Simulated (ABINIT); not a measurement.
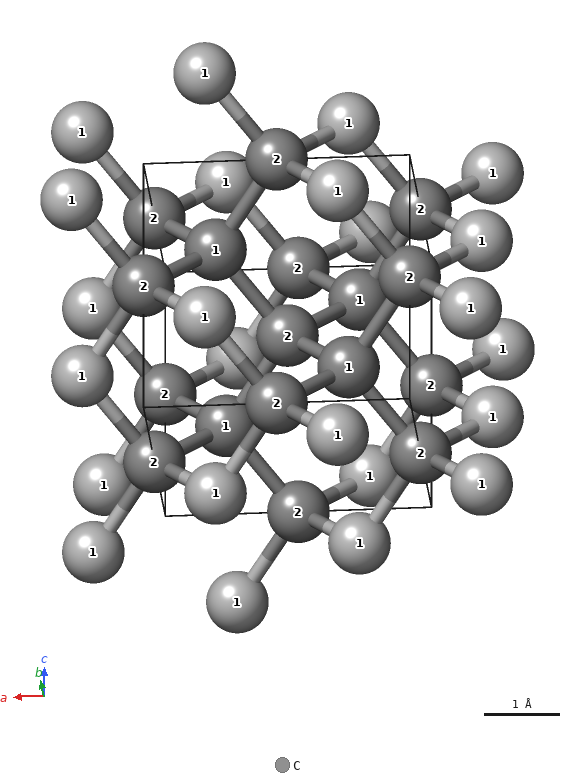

*The structure as given in the input (ball-and-stick view of the cell 4 times as large as that of the calculation, set on its symmetry axes, seen at an oblique angle; neighbours outside the cell are drawn fainter; atoms are numbered from 1 in the order of the input).*

Near neighbours in the crystal (not all of them lie inside the picture): C has 4 C at 1.54 Å.

# Geometry relaxation, with input and output: C (part 1 of 3)

The run: geometry relaxation of C (Fd-3m, 2 atoms in the cell). Method and program: Kohn-Sham DFT of a periodic cell, PBEsol, PseudoDojo NC SR PBEsol v0.4.1 standard, no spin polarisation (ABINIT 10.8.3).

The structure derives from an entry of the Crystallography Open Database.

Log
```
.Version 10.8.3 of ABINIT
 Symmetries : space group Fd -3 m (#227); Bravais cF (face-center cubic)
================================================================================
 Values of the parameters that define the memory need of the present run
     intxc =       0    ionmov =       2      iscf =       7    lmnmax =       4
     lnmax =       4     mgfft =      20  mpssoang =       2    mqgrid =    3001
     natom =       2  nloc_mem =       1    nspden =       1   nspinor =       1
    nsppol =       1      nsym =      48    n1xccc =    2501    ntypat =       1
    occopt =       3   xclevel =       2
       mpw =         377          nfft =        8000          nkpt =          47
================================================================================
================================================================================

--------------------------------------------------------------------------------
------------- Echo of variables that govern the present computation ------------
--------------------------------------------------------------------------------
 -outvars: echo values of preprocessed input variables --------
            acell      4.7660140884E+00  4.7660140884E+00  4.7660140884E+00 Bohr
              amu      1.20110000E+01
          chkprim           0
      chksymtnons           0
          dilatmx      1.08000000E+00
             ecut      1.85000000E+01 Hartree
           ecutsm      5.00000000E-01 Hartree
           ionmov           2
              ixc     -116133
         kptrlatt       10    0    0      0   10    0      0    0   10
          kptrlen      4.76601409E+01
            natom           2
            nband           8
            ngfft          20      20      20
             nkpt          47
            nstep          80
             nsym          48
            ntime          50
           ntypat           1
           occopt           3
          optcell           2
           prtden           0
        prtebands           0
           prteig           0
            prtwf           0
            rprim      0.0000000000E+00  7.0710678120E-01  7.0710678120E-01
                       7.0710678120E-01  0.0000000000E+00  7.0710678120E-01
                       7.0710678120E-01  7.0710678120E-01  0.0000000000E+00
          spgroup         227
           tolmxf      2.00000000E-05
           tolsym      1.00000000E-06
           tolvrs      1.00000000E-12
           tsmear      1.83747000E-03 Hartree
            typat      1  1
           xangst      2.6750550000E+00  2.6750550000E+00  2.6750550000E+00
                       1.7833700000E+00  1.7833700000E+00  1.7833700000E+00
            xcart      5.0551213218E+00  5.0551213218E+00  5.0551213218E+00
                       3.3700808812E+00  3.3700808812E+00  3.3700808812E+00
             xred      7.5000000000E-01  7.5000000000E-01  7.5000000000E-01
                       5.0000000000E-01  5.0000000000E-01  5.0000000000E-01
            znucl        6.00000

================================================================================

 chkinp: Checking input parameters for consistency.

================================================================================
== DATASET  1 ==================================================================

--- !DatasetInfo
iteration_state: {dtset: 1, }
dimensions: {natom: 2, nkpt: 47, mband: 8, nsppol: 1, nspinor: 1, nspden: 1, mpw: 377, }
cutoff_energies: {ecut:  18.5, pawecutdg:  -1.0, }
electrons: {nelect:   8.00000000E+00, charge:   0.00000000E+00, occopt:   3.00000000E+00, tsmear:   1.83747000E-03, }
meta: {optdriver: 0, ionmov: 2, optcell: 2, iscf: 7, paral_kgb: 0, }
...

 Real(R)+Recip(G) space primitive vectors, cartesian coordinates (Bohr,Bohr^-1):
 R(1)=  0.0000000  3.3700809  3.3700809  G(1)= -0.1483644  0.1483644  0.1483644
 R(2)=  3.3700809  0.0000000  3.3700809  G(2)=  0.1483644 -0.1483644  0.1483644
 R(3)=  3.3700809  3.3700809  0.0000000  G(3)=  0.1483644  0.1483644 -0.1483644
 Unit cell volume ucvol=  7.6551017E+01 bohr^3
 Angles (23,13,12)=  6.00000000E+01  6.00000000E+01  6.00000000E+01 degrees

 getcut: wavevector=  0.0000  0.0000  0.0000  ngfft=  20  20  20
         ecut(hartree)=     21.578   => boxcut(ratio)=   2.00678

--- Pseudopotential description ------------------------------------------------
- pspini: atom type   1  psp file is ./C.upf
   6.00000   4.00000  180301                  znucl, zion, pspdat
12 -116133 1 -1 1248                          pspcod,pspxc,lmax,lloc,mmax
     nproj     2     2

   6.95854787E+01                                ecore*ucvol(ha*bohr**3)
--------------------------------------------------------------------------------

================================================================================

=== [ionmov= 2] Broyden-Fletcher-Goldfarb-Shanno method (forces)
================================================================================

--- Iteration: ( 1/50) Internal Cycle: (1/1)
--------------------------------------------------------------------------------

---SELF-CONSISTENT-FIELD CONVERGENCE--------------------------------------------

--- !BeginCycle
iteration_state: {dtset: 1, itime: 1, icycle: 1, }
solver: {iscf: 7, nstep: 80, nline: 4, wfoptalg: 0, }
tolerances: {tolvrs: 1.00E-12, }
...

     iter   Etot(hartree)      deltaE(h)  residm     vres2
 ETOT  1  -11.934010727228    -1.193E+01 1.644E-01 1.357E+01
 ETOT  2  -11.946243047080    -1.223E-02 3.476E-03 5.720E-02
 ETOT  3  -11.946255547599    -1.250E-05 2.989E-04 2.019E-03
 ETOT  4  -11.946255909583    -3.620E-07 8.604E-06 6.573E-06
 ETOT  5  -11.946255910756    -1.174E-09 2.488E-06 8.906E-09
 ETOT  6  -11.946255910759    -2.318E-12 8.724E-08 1.116E-11
 ETOT  7  -11.946255910759    -1.954E-14 2.579E-08 2.188E-14

 At SCF step    7       vres2   =  2.19E-14 < tolvrs=  1.00E-12 =>converged.

 Cartesian components of stress tensor (hartree/bohr^3)
  sigma(1 1)= -4.81747409E-04  sigma(3 2)=  0.00000000E+00
  sigma(2 2)= -4.81747409E-04  sigma(3 1)=  0.00000000E+00
  sigma(3 3)= -4.81747409E-04  sigma(2 1)=  0.00000000E+00

--- !ResultsGS
iteration_state: {dtset: 1, itime: 1, icycle: 1, }
comment   : Summary of ground state results
lattice_vectors:
- [  0.0000000,   3.3700809,   3.3700809, ]
- [  3.3700809,   0.0000000,   3.3700809, ]
- [  3.3700809,   3.3700809,   0.0000000, ]
lattice_lengths: [   4.76601,    4.76601,    4.76601, ]
lattice_angles: [ 60.000,  60.000,  60.000, ] # degrees, (23, 13, 12)
lattice_volume:   7.6551017E+01
convergence: {deltae: -1.954E-14, res2:  2.188E-14, residm:  2.579E-08, diffor: null, }
etotal    :  -1.19462559E+01
entropy   :   0.00000000E+00
fermie    :   4.44509129E-01
cartesian_stress_tensor: # hartree/bohr^3
- [ -4.81747409E-04,   0.00000000E+00,   0.00000000E+00, ]
- [  0.00000000E+00,  -4.81747409E-04,   0.00000000E+00, ]
- [  0.00000000E+00,   0.00000000E+00,  -4.81747409E-04, ]
pressure_GPa:   1.4173E+01
xred      :
- [  7.5000E-01,   7.5000E-01,   7.5000E-01,  C]
- [  5.0000E-01,   5.0000E-01,   5.0000E-01,  C]
cartesian_forces: # hartree/bohr
- [ -1.19847801E-28,   3.99492671E-29,   0.00000000E+00, ]
- [  1.19847801E-28,  -3.99492671E-29,   0.00000000E+00, ]
force_length_stats: {min:   1.26330675E-28, max:   1.26330675E-28, mean:   1.26330675E-28, }
...

 Integrated electronic density in atomic spheres:
 ------------------------------------------------
 Atom  Sphere_radius  Integrated_density
    1        2.00000          4.69989372
    2        2.00000          4.69989372

---OUTPUT-----------------------------------------------------------------------

 Cartesian coordinates (xcart) [bohr]
  5.05512132177767E+00  5.05512132177767E+00  5.05512132177767E+00
  3.37008088118512E+00  3.37008088118512E+00  3.37008088118512E+00
 Reduced coordinates (xred)
  7.50000000000000E-01  7.50000000000000E-01  7.50000000000000E-01
  5.00000000000000E-01  5.00000000000000E-01  5.00000000000000E-01
 Cartesian forces (fcart) [Ha/bohr]; max,rms= 1.19848E-28 7.29370E-29 (free atoms)
 -1.19847801199099E-28  3.99492670663663E-29  0.00000000000000E+00
  1.19847801199099E-28 -3.99492670663663E-29  0.00000000000000E+00
 Gradient of E wrt nuclear positions in reduced coordinates (gred)
 -1.34632261157719E-28  4.03896783473158E-28  2.69264522315439E-28
  1.34632261157719E-28 -4.03896783473158E-28 -2.69264522315439E-28
 Scale of Primitive Cell (acell) [bohr]
  4.76601408837559E+00  4.76601408837559E+00  4.76601408837559E+00
 Real space primitive translations (rprimd) [bohr]
  0.00000000000000E+00  3.37008088118512E+00  3.37008088118512E+00
  3.37008088118512E+00  0.00000000000000E+00  3.37008088118512E+00
  3.37008088118512E+00  3.37008088118512E+00  0.00000000000000E+00
 Unitary Cell Volume (ucvol) [Bohr^3]=  7.65510174894630E+01
 Angles (23,13,12)= [degrees]
  6.00000000000000E+01  6.00000000000000E+01  6.00000000000000E+01
 Lengths [Bohr]
  4.76601408846626E+00  4.76601408846626E+00  4.76601408846626E+00
 Stress tensor in cartesian coordinates (strten) [Ha/bohr^3]
 -4.81747409367310E-04  0.00000000000000E+00  0.00000000000000E+00
  0.00000000000000E+00 -4.81747409367309E-04  0.00000000000000E+00
  0.00000000000000E+00  0.00000000000000E+00 -4.81747409367307E-04
 Total energy (etotal) [Ha]= -1.19462559107588E+01

--- Iteration: ( 2/50) Internal Cycle: (1/1)
--------------------------------------------------------------------------------

---SELF-CONSISTENT-FIELD CONVERGENCE--------------------------------------------

--- !BeginCycle
iteration_state: {dtset: 1, itime: 2, icycle: 1, }
solver: {iscf: 7, nstep: 80, nline: 4, wfoptalg: 0, }
tolerances: {tolvrs: 1.00E-12, }
...

     iter   Etot(hartree)      deltaE(h)  residm     vres2
 ETOT  1  -11.946369763047    -1.195E+01 6.211E-06 1.105E+00
 ETOT  2  -11.946799765136    -4.300E-04 1.310E-06 1.015E-02
 ETOT  3  -11.946801371983    -1.607E-06 3.544E-07 3.337E-04
 ETOT  4  -11.946801435176    -6.319E-08 3.370E-08 5.644E-07
 ETOT  5  -11.946801435254    -7.779E-11 8.476E-10 8.072E-10
 ETOT  6  -11.946801435254    -1.954E-13 7.027E-11 7.745E-13

 At SCF step    6       vres2   =  7.74E-13 < tolvrs=  1.00E-12 =>converged.

 Cartesian components of stress tensor (hartree/bohr^3)
  sigma(1 1)=  2.81222185E-04  sigma(3 2)=  0.00000000E+00
  sigma(2 2)=  2.81222185E-04  sigma(3 1)=  0.00000000E+00
  sigma(3 3)=  2.81222185E-04  sigma(2 1)=  0.00000000E+00

--- !ResultsGS
iteration_state: {dtset: 1, itime: 2, icycle: 1, }
comment   : Summary of ground state results
lattice_vectors:
- [  0.0000000,   3.4187867,   3.4187867, ]
- [  3.4187867,   0.0000000,   3.4187867, ]
- [  3.4187867,   3.4187867,   0.0000000, ]
lattice_lengths: [   4.83489,    4.83489,    4.83489, ]
lattice_angles: [ 60.000,  60.000,  60.000, ] # degrees, (23, 13, 12)
lattice_volume:   7.9918260E+01
convergence: {deltae: -1.954E-13, res2:  7.745E-13, residm:  7.027E-11, diffor: null, }
etotal    :  -1.19468014E+01
entropy   :   0.00000000E+00
fermie    :   4.16282491E-01
cartesian_stress_tensor: # hartree/bohr^3
- [  2.81222185E-04,   0.00000000E+00,   0.00000000E+00, ]
- [  0.00000000E+00,   2.81222185E-04,   0.00000000E+00, ]
- [  0.00000000E+00,   0.00000000E+00,   2.81222185E-04, ]
pressure_GPa:  -8.2738E+00
xred      :
- [  7.5000E-01,   7.5000E-01,   7.5000E-01,  C]
- [  5.0000E-01,   5.0000E-01,   5.0000E-01,  C]
cartesian_forces: # hartree/bohr
- [  1.23062903E-30,  -1.84594354E-30,   3.07657256E-30, ]
- [ -1.23062903E-30,   1.84594354E-30,  -3.07657256E-30, ]
force_length_stats: {min:   3.79305340E-30, max:   3.79305340E-30, mean:   3.79305340E-30, }
...

 Integrated electronic density in atomic spheres:
 ------------------------------------------------
 Atom  Sphere_radius  Integrated_density
    1        2.00000          4.56912705
    2        2.00000          4.56912705

---OUTPUT-----------------------------------------------------------------------
```

Launch command: `abinit run.abi > log 2>&1`.
